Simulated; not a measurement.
**Geometry relaxation, with input and output: Ti16C (part 2 of 2)**

Continued. System: Ti16C (slab, 17 atoms in the cell). Method: DFT PBE, scalar-relativistic, plane waves, PAW, PAW set soft_1, no spin polarisation; cutoff 420 eV, 4×4×1 k-mesh, Gaussian smearing of 0.1 eV. The structure derives from an entry of the Crystallography Open Database. The input holds or restrains some coordinates.

Geometry of the input (Å; fractional positions):
```
6.5107  0.0000  0.0000
0.0000  6.5107  0.0000
0.0000  0.0000  20.1794
Ti 0.2500  0.2500  0.1982
Ti 0.2500  0.7500  0.1982
Ti 0.7500  0.2500  0.1982
Ti 0.7500  0.7500  0.1982
Ti 0.0000  0.0000  0.2789
Ti 0.0000  0.5000  0.2789
Ti 0.5000  0.0000  0.2789
Ti 0.5000  0.5000  0.2789
Ti 0.2500  0.2500  0.3552
Ti 0.2500  0.7500  0.3552
Ti 0.7500  0.2500  0.3552
Ti 0.7500  0.7500  0.3552
Ti 0.0000  0.0000  0.4301
Ti 0.0000  0.5000  0.4301
Ti 0.5000  0.0000  0.4301
Ti 0.5000  0.5000  0.4301
C  0.0833  0.0833  0.5163
```

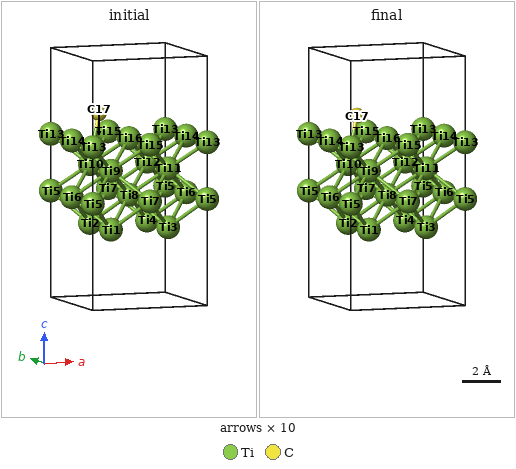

**Figure 1.** Before (left) and after (right) the restrained relaxation, at one scale (ball-and-stick view of the cell of the calculation, with the vacuum cut short, seen slightly off an axis). The black arrows give the displacements, magnified 10 times. After 4 geometry steps the energy has fallen by 96.7 meV per cell of the calculation. The largest force component left free by the constraints goes from 1.5 to 0.0012 eV/Å. The atom that moves furthest is C17 (0.12 Å). Ti stays in place. The lattice vectors keep their values. Among the contacts that change: Ti13–C17 1.902 → 1.792 Å. (Atoms are counted from 1 in the order of the input.)

```
SCF converged after 3 iterations
Free energy (F): -40231.894843 eV
Harris-Foulkes:  -40231.894843 eV  (|F-HF|=1.31e-8)
Internal energy: -40231.723622 eV  (E = F + TS)
E sigma→0 (E₀):  -40231.809233 eV
Entropy (-TS):   -0.171221 eV (-10.072 meV/atom)
Fermi energy:    1.762403 eV
Dipole field:    D = -0.075841 V/Å  (p = -0.358508 e·Å, saw-weighted, corrected)
Work function:   Φ+ = 4.7521 eV   Φ− = 3.2216 eV
Levels:          The Fermi level and band energies are counted from a zero that moves with the ramp; work functions are not
--- Per-component energies (eV) ---
  E_band       = -4715.759240
  E_kinetic    = 4567.482805
  E_local      = -143349.109608  (includes V_loc(G=0)·N_el)
  E_nonlocal   = 1003.075338
  E_hartree    = 69117.062822
  E_xc         = -1889.896151
  E_vxc        = -2363.821142  (∫ρ·V_xc dr)
  E_paw        = -16778.289357  (= ΣΔE_a)
  E_vpaw       = -2796.237499  (= ΣTr[D̂ρ^β])
  E_aug_tail   = -0.001208  (compensation charges beyond the density's cutoff)
  E_efield     = 0.013595  (sawtooth field / dipole correction)
  E_vefield    = -11.282708  (∫n·V_field dr)
  E_ewald      = 47097.938142
  E_smearing   = -0.171221  (= −TS)
  E_closure    = 0.000000  (closes the sum)
  Σ components = -40231.894843   (vs F -40231.894843, Δ=0.00e0)
--- Forces (eV/Å), atoms counted from 1 ---
  atom   1  Ti    -0.06603381    -0.06603381     0.53711900
  atom   2  Ti    -0.03340165    -0.00133309     0.52992171
  atom   3  Ti    -0.00133309    -0.03340165     0.52992171
  atom   4  Ti    -0.03020778    -0.03020778     0.56034644
  atom   5  Ti     0.11459832     0.11459832    -0.81494686
  atom   6  Ti     0.05611391     0.04734916    -0.32851323
  atom   7  Ti     0.04734916     0.05611391    -0.32851323
  atom   8  Ti    -0.06278803    -0.06278803    -0.52823594
  atom   9  Ti     0.23030476     0.23030476    -0.17937063
  atom  10  Ti     0.45447355    -0.37580406    -0.30225512
  atom  11  Ti    -0.37580406     0.45447355    -0.30225512
  atom  12  Ti    -0.18930372    -0.18930372    -0.17200741
  atom  13  Ti    -0.68930731    -0.68930731    -0.17836105
  atom  14  Ti    -0.11771328    -0.65251723     0.58357974
  atom  15  Ti    -0.65251723    -0.11771328     0.58357974
  atom  16  Ti     0.26806638     0.26806638    -0.19135123
  atom  17  C      1.04756530     1.04756530     0.00119938
  max |Σ_I F_I| component: 1.42e-4 eV/Å
--- Band table (eV; the first three rows and the last of 7) ---
  k-point 0: bands = ["-55.2753", "-55.2633", "-55.2590", "-55.2510", "-55.1851", "-55.1797", "-55.1295", "-54.5421", "-54.5029", "-54.4834", "-54.4731", "-54.4345", "-54.4114", "-54.4007", "-54.3803", "-54.0837", "-31.6583", "-31.6492", "-31.6400", "-31.6022", "-31.6011", "-31.5767", "-31.5757", "-31.5729", "-31.5595", "-31.5366", "-31.5176", "-31.5115", "-31.4843", "-31.4712", "-31.4697", "-31.4471", "-31.4441", "-31.4235", "-31.4112", "-31.3622", "-31.3482", "-30.9817", "-30.9658", "-30.9641", "-30.9418", "-30.9379", "-30.9100", "-30.9018", "-30.8113", "-30.8100", "-30.7829", "-30.7588", "-30.7037", "-30.7025", "-30.6693", "-30.6522", "-30.6327", "-30.6323", "-30.6027", "-30.5829", "-30.5514", "-30.5480", "-30.5414", "-30.5030", "-30.4972", "-30.4222", "-30.3763", "-30.2589", "-6.1915", "-3.4325", "-1.7913", "-0.6990", "-0.6864", "-0.6670", "-0.6582", "-0.3633", "-0.1979", "-0.1807", "-0.1523", "-0.1490", "-0.1260", "-0.0937", "-0.0924", "0.1160", "0.6137", "0.6836", "0.8552", "0.9942", "1.0597", "1.1138", "1.1155", "1.2809", "1.3871", "1.3967", "1.4059", "1.4910", "1.5544", "1.5768", "1.5898", "1.5982", "1.6245", "1.7311", "1.8963", "1.9543", "1.9667", "2.1340", "2.3883", "2.4516", "2.5073", "2.5589", "2.5822", "2.6295", "2.6597", "2.7012", "2.7282", "2.8291", "2.9001", "2.9074", "2.9257", "3.0202", "3.1017", "3.1244"]
  k-point 1: bands = ["-55.2733", "-55.2642", "-55.2587", "-55.2524", "-55.1841", "-55.1802", "-55.1299", "-54.5369", "-54.5078", "-54.4859", "-54.4757", "-54.4313", "-54.4071", "-54.4007", "-54.3832", "-54.0837", "-31.6542", "-31.6446", "-31.6413", "-31.6125", "-31.5899", "-31.5723", "-31.5660", "-31.5531", "-31.5492", "-31.5399", "-31.5174", "-31.4988", "-31.4807", "-31.4688", "-31.4663", "-31.4641", "-31.4422", "-31.4409", "-31.4197", "-31.3812", "-31.3535", "-30.9806", "-30.9657", "-30.9592", "-30.9483", "-30.9319", "-30.9058", "-30.9001", "-30.8400", "-30.8144", "-30.7703", "-30.7547", "-30.7305", "-30.7149", "-30.6786", "-30.6580", "-30.6163", "-30.5906", "-30.5860", "-30.5788", "-30.5529", "-30.5496", "-30.5384", "-30.5129", "-30.5070", "-30.4262", "-30.3814", "-30.2578", "-6.1837", "-3.1863", "-1.6213", "-1.4968", "-0.6274", "-0.4946", "-0.4749", "-0.2616", "-0.1676", "-0.0955", "-0.0840", "-0.0559", "0.0195", "0.0631", "0.0870", "0.2278", "0.6346", "0.6973", "0.8835", "0.9548", "0.9688", "0.9944", "1.0587", "1.2257", "1.2910", "1.3551", "1.4188", "1.4537", "1.4754", "1.5205", "1.5812", "1.6194", "1.7106", "1.7359", "1.8150", "1.9286", "1.9645", "2.0864", "2.2368", "2.3100", "2.3966", "2.4200", "2.5482", "2.5785", "2.6373", "2.6779", "2.7001", "2.7437", "2.8019", "2.8125", "2.8635", "2.9573", "2.9896", "3.0308"]
  k-point 2: bands = ["-55.2688", "-55.2682", "-55.2564", "-55.2552", "-55.1824", "-55.1815", "-55.1303", "-54.5255", "-54.5202", "-54.4871", "-54.4775", "-54.4290", "-54.4041", "-54.3969", "-54.3883", "-54.0837", "-31.6476", "-31.6466", "-31.6310", "-31.6279", "-31.5746", "-31.5740", "-31.5535", "-31.5530", "-31.5181", "-31.5160", "-31.5122", "-31.4959", "-31.4930", "-31.4907", "-31.4691", "-31.4626", "-31.4423", "-31.4311", "-31.4310", "-31.4256", "-31.3548", "-30.9793", "-30.9658", "-30.9585", "-30.9512", "-30.9162", "-30.9005", "-30.8936", "-30.8798", "-30.8196", "-30.7648", "-30.7468", "-30.7408", "-30.7375", "-30.6768", "-30.6556", "-30.6033", "-30.5841", "-30.5690", "-30.5607", "-30.5541", "-30.5410", "-30.5337", "-30.5274", "-30.5252", "-30.4309", "-30.3864", "-30.2567", "-6.1759", "-2.5211", "-2.4639", "-1.1946", "-1.0241", "-0.2435", "-0.1653", "-0.1117", "-0.1093", "-0.1018", "0.0303", "0.0915", "0.1103", "0.3332", "0.4074", "0.4492", "0.4749", "0.5179", "0.5715", "0.7490", "0.8803", "1.0708", "1.1021", "1.2078", "1.2591", "1.2797", "1.3075", "1.3313", "1.3425", "1.4965", "1.6079", "1.7402", "1.8216", "1.8395", "1.8953", "1.9285", "1.9563", "1.9999", "2.0632", "2.0874", "2.1165", "2.1994", "2.3329", "2.4314", "2.5703", "2.5732", "2.5969", "2.6433", "2.7820", "2.8507", "2.8586", "2.9114", "2.9778", "2.9903"]
  k-point 6: bands = ["-55.2643", "-55.2643", "-55.2608", "-55.2592", "-55.1815", "-55.1814", "-55.1313", "-54.5158", "-54.5135", "-54.5005", "-54.4876", "-54.4237", "-54.3978", "-54.3976", "-54.3921", "-54.0837", "-31.6416", "-31.6415", "-31.6338", "-31.6296", "-31.5512", "-31.5509", "-31.5170", "-31.5151", "-31.5056", "-31.5050", "-31.5039", "-31.5039", "-31.4997", "-31.4941", "-31.4852", "-31.4698", "-31.4584", "-31.4505", "-31.4425", "-31.4268", "-31.4176", "-30.9676", "-30.9572", "-30.9449", "-30.9282", "-30.9016", "-30.8992", "-30.8674", "-30.8640", "-30.8603", "-30.8064", "-30.8058", "-30.7942", "-30.6844", "-30.6612", "-30.6595", "-30.6320", "-30.5842", "-30.5714", "-30.5629", "-30.5588", "-30.5486", "-30.5405", "-30.5089", "-30.5018", "-30.4235", "-30.3776", "-30.2583", "-6.1644", "-1.6868", "-1.6680", "-1.6453", "-1.6047", "-0.4222", "-0.3823", "-0.3291", "-0.1866", "0.2762", "0.3210", "0.5977", "0.6444", "0.6445", "0.6453", "0.6798", "0.7241", "0.7274", "0.7296", "0.7439", "0.7656", "0.9946", "1.0388", "1.0396", "1.0615", "1.0672", "1.1063", "1.2052", "1.2835", "1.4147", "1.5846", "1.6028", "1.6216", "1.6257", "1.6981", "1.7190", "1.7276", "1.7524", "1.8251", "1.9508", "1.9661", "1.9719", "2.0538", "2.3121", "2.4254", "2.4370", "2.4701", "2.5194", "2.5253", "2.5301", "2.5313", "2.5727", "2.6309", "2.8151"]
--- Relaxed structure (5 steps of the walk, 5 accepted, 0 SCFs on fresh bases) ---
  F+E_penalty+E_count = -40231.89484331 eV   max|allowed force component| = 1.199e-3 eV/Å
  atoms:
    - { symbol: Ti, position: [0.25, 0.25, 0.19822226939999998] }
    - { symbol: Ti, position: [0.25, 0.7500000000000001, 0.19822226939999998] }
    - { symbol: Ti, position: [0.7500000000000001, 0.25, 0.19822226939999998] }
    - { symbol: Ti, position: [0.7500000000000001, 0.7500000000000001, 0.19822226939999998] }
    - { symbol: Ti, position: [0.0, 0.0, 0.2788822788] }
    - { symbol: Ti, position: [0.0, 0.5, 0.2788822788] }
    - { symbol: Ti, position: [0.5, 0.0, 0.2788822788] }
    - { symbol: Ti, position: [0.5, 0.5, 0.2788822788] }
    - { symbol: Ti, position: [0.25, 0.25, 0.3551865244] }
    - { symbol: Ti, position: [0.25, 0.7500000000000001, 0.3551865244] }
    - { symbol: Ti, position: [0.7500000000000001, 0.25, 0.3551865244] }
    - { symbol: Ti, position: [0.7500000000000001, 0.7500000000000001, 0.3551865244] }
    - { symbol: Ti, position: [0.0, 0.0, 0.4301109755] }
    - { symbol: Ti, position: [0.0, 0.5, 0.4301109755] }
    - { symbol: Ti, position: [0.5, 0.0, 0.4301109755] }
    - { symbol: Ti, position: [0.5, 0.5, 0.4301109755] }
    - { symbol: C, position: [0.0833333333, 0.0833333333, 0.5103733329390558] }
```

Trajectory as extended XYZ (Å, eV, eV/Å), 5 frames, from step=1 to step=5
```
17
Lattice="6.5107 0.0000 0.0000 0.0000 6.5107 0.0000 0.0000 0.0000 20.1794" Properties=species:S:1:pos:R:3:forces:R:3 step=1 energy=-40231.79811
Ti    1.6277    1.6277    4.0000   -0.0564  -0.0564   0.5365
Ti    1.6277    4.8830    4.0000   -0.0320  -0.0037   0.5306
Ti    4.8830    1.6277    4.0000   -0.0037  -0.0320   0.5306
Ti    4.8830    4.8830    4.0000   -0.0244  -0.0244   0.5568
Ti    0.0000    0.0000    5.6277    0.1077   0.1077  -0.7695
Ti    0.0000    3.2553    5.6277    0.0489   0.0392  -0.3574
Ti    3.2553    0.0000    5.6277    0.0392   0.0489  -0.3574
Ti    3.2553    3.2553    5.6277   -0.0530  -0.0530  -0.5238
Ti    1.6277    1.6277    7.1674    0.2312   0.2312  -0.1933
Ti    1.6277    4.8830    7.1674    0.4339  -0.3380  -0.2715
Ti    4.8830    1.6277    7.1674   -0.3380   0.4339  -0.2715
Ti    4.8830    4.8830    7.1674   -0.2293  -0.2293  -0.1626
Ti    0.0000    0.0000    8.6794   -0.1402  -0.1402   1.1673
Ti    0.0000    3.2553    8.6794   -0.0986  -0.5773   0.6095
Ti    3.2553    0.0000    8.6794   -0.5773  -0.0986   0.6095
Ti    3.2553    3.2553    8.6794    0.2328   0.2328  -0.1414
C     0.5426    0.5426   10.4194    0.4594   0.4594  -1.4929
17
Lattice="6.5107 0.0000 0.0000 0.0000 6.5107 0.0000 0.0000 0.0000 20.1794" Properties=species:S:1:pos:R:3:forces:R:3 step=2 energy=-40231.86785
Ti    1.6277    1.6277    4.0000   -0.0614  -0.0614   0.5368
Ti    1.6277    4.8830    4.0000   -0.0329  -0.0024   0.5303
Ti    4.8830    1.6277    4.0000   -0.0024  -0.0329   0.5303
Ti    4.8830    4.8830    4.0000   -0.0274  -0.0274   0.5587
Ti    0.0000    0.0000    5.6277    0.1118   0.1118  -0.7933
Ti    0.0000    3.2553    5.6277    0.0526   0.0431  -0.3432
Ti    3.2553    0.0000    5.6277    0.0431   0.0526  -0.3432
Ti    3.2553    3.2553    5.6277   -0.0580  -0.0580  -0.5264
Ti    1.6277    1.6277    7.1674    0.2315   0.2315  -0.1866
Ti    1.6277    4.8830    7.1674    0.4459  -0.3571  -0.2854
Ti    4.8830    1.6277    7.1674   -0.3571   0.4459  -0.2854
Ti    4.8830    4.8830    7.1674   -0.2125  -0.2125  -0.1669
Ti    0.0000    0.0000    8.6794   -0.3711  -0.3711   0.5918
Ti    0.0000    3.2553    8.6794   -0.1078  -0.6155   0.6004
Ti    3.2553    0.0000    8.6794   -0.6155  -0.1078   0.6004
Ti    3.2553    3.2553    8.6794    0.2504   0.2504  -0.1658
C     0.5426    0.5426   10.3604    0.7105   0.7105  -0.8502
17
Lattice="6.5107 0.0000 0.0000 0.0000 6.5107 0.0000 0.0000 0.0000 20.1794" Properties=species:S:1:pos:R:3:forces:R:3 step=3 energy=-40231.89410
Ti    1.6277    1.6277    4.0000   -0.0670  -0.0670   0.5372
Ti    1.6277    4.8830    4.0000   -0.0336  -0.0009   0.5301
Ti    4.8830    1.6277    4.0000   -0.0009  -0.0336   0.5301
Ti    4.8830    4.8830    4.0000   -0.0305  -0.0305   0.5607
Ti    0.0000    0.0000    5.6277    0.1153   0.1153  -0.8213
Ti    0.0000    3.2553    5.6277    0.0566   0.0475  -0.3272
Ti    3.2553    0.0000    5.6277    0.0475   0.0566  -0.3272
Ti    3.2553    3.2553    5.6277   -0.0636  -0.0636  -0.5282
Ti    1.6277    1.6277    7.1674    0.2315   0.2315  -0.1773
Ti    1.6277    4.8830    7.1674    0.4573  -0.3800  -0.3042
Ti    4.8830    1.6277    7.1674   -0.3800   0.4573  -0.3042
Ti    4.8830    4.8830    7.1674   -0.1873  -0.1873  -0.1722
Ti    0.0000    0.0000    8.6794   -0.7458  -0.7458  -0.3128
Ti    0.0000    3.2553    8.6794   -0.1193  -0.6585   0.5817
Ti    3.2553    0.0000    8.6794   -0.6585  -0.1193   0.5817
Ti    3.2553    3.2553    8.6794    0.2707   0.2707  -0.1949
C     0.5426    0.5426   10.2894    1.1070   1.1070   0.1497
17
Lattice="6.5107 0.0000 0.0000 0.0000 6.5107 0.0000 0.0000 0.0000 20.1794" Properties=species:S:1:pos:R:3:forces:R:3 step=4 energy=-40231.89484
Ti    1.6277    1.6277    4.0000   -0.0660  -0.0660   0.5371
Ti    1.6277    4.8830    4.0000   -0.0334  -0.0013   0.5299
Ti    4.8830    1.6277    4.0000   -0.0013  -0.0334   0.5299
Ti    4.8830    4.8830    4.0000   -0.0302  -0.0302   0.5604
Ti    0.0000    0.0000    5.6277    0.1146   0.1146  -0.8148
Ti    0.0000    3.2553    5.6277    0.0561   0.0474  -0.3286
Ti    3.2553    0.0000    5.6277    0.0474   0.0561  -0.3286
Ti    3.2553    3.2553    5.6277   -0.0628  -0.0628  -0.5283
Ti    1.6277    1.6277    7.1674    0.2303   0.2303  -0.1794
Ti    1.6277    4.8830    7.1674    0.4544  -0.3757  -0.3024
Ti    4.8830    1.6277    7.1674   -0.3757   0.4544  -0.3024
Ti    4.8830    4.8830    7.1674   -0.1892  -0.1892  -0.1722
Ti    0.0000    0.0000    8.6794   -0.6896  -0.6896  -0.1795
Ti    0.0000    3.2553    8.6794   -0.1177  -0.6525   0.5835
Ti    3.2553    0.0000    8.6794   -0.6525  -0.1177   0.5835
Ti    3.2553    3.2553    8.6794    0.2680   0.2680  -0.1914
C     0.5426    0.5426   10.2990    1.0480   1.0480   0.0024
17
Lattice="6.5107 0.0000 0.0000 0.0000 6.5107 0.0000 0.0000 0.0000 20.1794" Properties=species:S:1:pos:R:3:forces:R:3 step=5 energy=-40231.89484
Ti    1.6277    1.6277    4.0000   -0.0660  -0.0660   0.5371
Ti    1.6277    4.8830    4.0000   -0.0334  -0.0013   0.5299
Ti    4.8830    1.6277    4.0000   -0.0013  -0.0334   0.5299
Ti    4.8830    4.8830    4.0000   -0.0302  -0.0302   0.5603
Ti    0.0000    0.0000    5.6277    0.1146   0.1146  -0.8149
Ti    0.0000    3.2553    5.6277    0.0561   0.0473  -0.3285
Ti    3.2553    0.0000    5.6277    0.0473   0.0561  -0.3285
Ti    3.2553    3.2553    5.6277   -0.0628  -0.0628  -0.5282
Ti    1.6277    1.6277    7.1674    0.2303   0.2303  -0.1794
Ti    1.6277    4.8830    7.1674    0.4545  -0.3758  -0.3023
Ti    4.8830    1.6277    7.1674   -0.3758   0.4545  -0.3023
Ti    4.8830    4.8830    7.1674   -0.1893  -0.1893  -0.1720
Ti    0.0000    0.0000    8.6794   -0.6893  -0.6893  -0.1784
Ti    0.0000    3.2553    8.6794   -0.1177  -0.6525   0.5836
Ti    3.2553    0.0000    8.6794   -0.6525  -0.1177   0.5836
Ti    3.2553    3.2553    8.6794    0.2681   0.2681  -0.1914
C     0.5426    0.5426   10.2990    1.0476   1.0476   0.0012
```

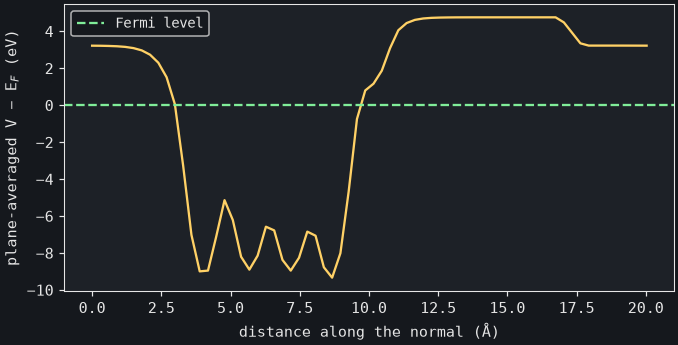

**Figure 2.** Plane average of the electrostatic potential energy of an electron across the cell, from the Fermi level. The vacuum level lies 4.75 eV above the Fermi level on the upper side and 3.22 eV on the lower.

Key numbers

| quantity | value |
| --- | --- |
| outcome | converged under the restraints of the input |
| electrons treated | 196 |
| free energy | −40231.8948 eV |
| work function, top face | 4.75 eV |
| work function, bottom face | 3.22 eV |
| Fermi energy | 1.762 eV |
| gap on the k-point mesh | none (metallic) |
| final volume | 855.38 Å³ |
| work function (upper face) | 4.75 eV |
| largest force (length of the vector) at the end, held atoms and coordinates included | 1.481 eV/Å |
| wall time | 2.8 min (CPU time 11 min) |
| peak memory | 2.3 GiB |

Hardware used: 4 threads of Arm Neoverse N1. The host was shared, and the program was a development build.
